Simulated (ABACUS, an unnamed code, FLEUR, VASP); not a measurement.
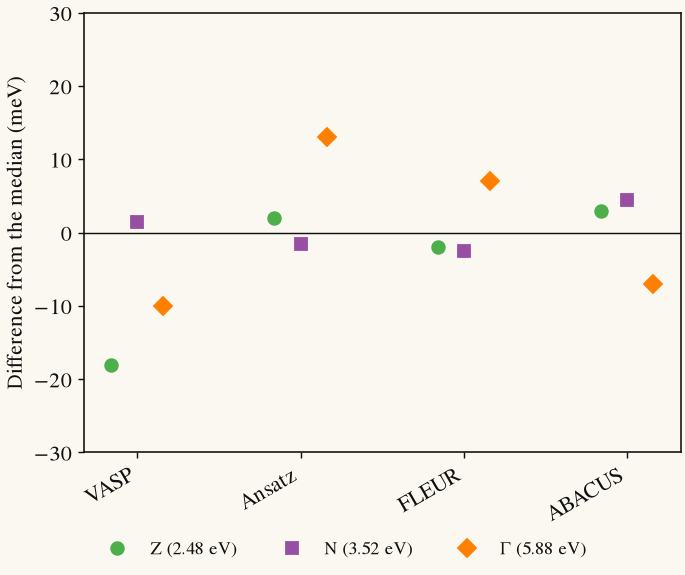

Direct gap at each named k point, for HgF, space group I4/mmm, 4 atoms in the primitive cell, volume scaled by a factor 0.94; a = 3.585 Å, c = 10.677 Å (tetragonal axes). Four programs ran PBE (no spin polarisation, no spin-orbit coupling) on the same cell and 10×10×10 k mesh. The plot shows each result less the median of the plane-wave and all-electron runs, which the legend gives. In reduced coordinates of the cell that was run, Z is (0.5, 0.5, −0.5) and N is (0, 0.5, −0.5). The cell is at 10 GPa in the unnamed code. The smallest gap over all k points computed is less than these values: 1.48 eV in the unnamed code, from the valence top at a point off the named ones to the conduction bottom at Z.

**How well do the programs agree?**

The plane-wave and all-electron programs (unnamed code, ABACUS, VASP and FLEUR) agree within 24 meV at these points; their potentials differ as well, also in the shells treated as valence.

```csv
program,kind,valence electrons,Z (eV),N (eV),Γ (eV)
VASP,plane waves,38,2.466,3.519,5.870
unnamed code,plane waves,54,2.486,3.516,5.893
FLEUR,all-electron,–,2.482,3.515,5.887
ABACUS,plane waves,54,2.487,3.522,5.873
```

Settings. VASP PAW PBE potentials, release 64 (Hg, F), 520 eV cutoff, Fermi-Dirac smearing of 0.05 eV (VASP 6.6.1). Unnamed-code PAW, 420 eV cutoff, Fermi-Dirac smearing of 0.05 eV (unnamed code). all-electron, Fermi-Dirac smearing of 0.05 eV (FLEUR MaX-R8.1 (patched build s14)). PseudoDojo NC SR 0.4.1 PBE standard, 1143 eV cutoff, Fermi-Dirac smearing of 0.05 eV (ABACUS 3.10.1).

Spin-orbit coupling is left out, which matters for Hg. LDA, GGA and most meta-GGA functionals understate gaps.

Time and hardware:

|  | unnamed code | ABACUS | VASP | FLEUR |
| --- | --- | --- | --- | --- |
| wall time | 5.7 s | – | – | – |
| run on | 2 threads | 4 cores (one MPI rank each) | 1 core | 1 thread |
| processor | Intel Xeon at 2.7 GHz | Intel Xeon Platinum 8259CL (Skylake/Cascade Lake) | Intel Xeon 6975P-C (Granite Rapids) | Intel Xeon 6975P-C (Granite Rapids) |
| launch command | `dft run input.yaml --threads 2 --pin off --max-ram 5120MiB --backend cpu --events-out ev --progress --plain --runs-dir out` | `OMP_NUM_THREADS=1 mpirun -np 4 abacus > log` | `mpirun -np 1 vasp_std > vasp.out` | `inpgen -f crystal.txt -profile fastHighL; fleur` |

Each time is that of a single run on a host shared with other jobs, which can slow it. A run may also have computed things that aren't shown. The unnamed code was a development build.
